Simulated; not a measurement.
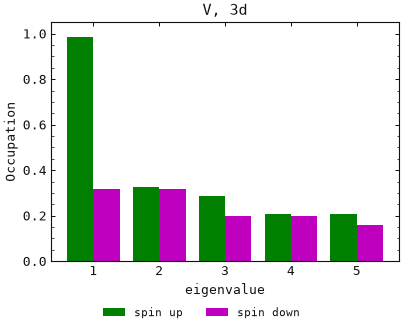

Write a caption with the findings.

Eigenvalues of the local occupation matrix of the d shell (Löwdin-orthogonalised atomic projectors). System: SrVO3, space group Pm-3m, 5 atoms in the cell, SrVO3 type. Level of theory: DFT r2SCAN+U, scalar-relativistic, plane waves, PAW, Ueff = 3 eV on V d, spin-polarised, 5×5×5 k mesh, Gaussian smearing of 0.05 eV.

Counting eigenvalues over 0.6 as filled, V has 1 filled d state (d¹), 1 up and 0 down; the eigenvalues sum to 3.2. The small eigenvalues come from mixing with neighbours' orbitals.

Start of the run: ferromagnetic start, free, natural orbitals of the symmetric run filled by rank. Such runs often end in metastable states, so this need not be the lowest one. The occupations of the open shells lower the symmetry of the state.

Cost: the run behind this (5 atoms in its input) took 8.9 s of wall time on 4 threads of Intel Xeon Platinum 8259CL (Skylake/Cascade Lake), with a peak memory of 0.6 GiB. The host was shared with other jobs. The program was a development build.
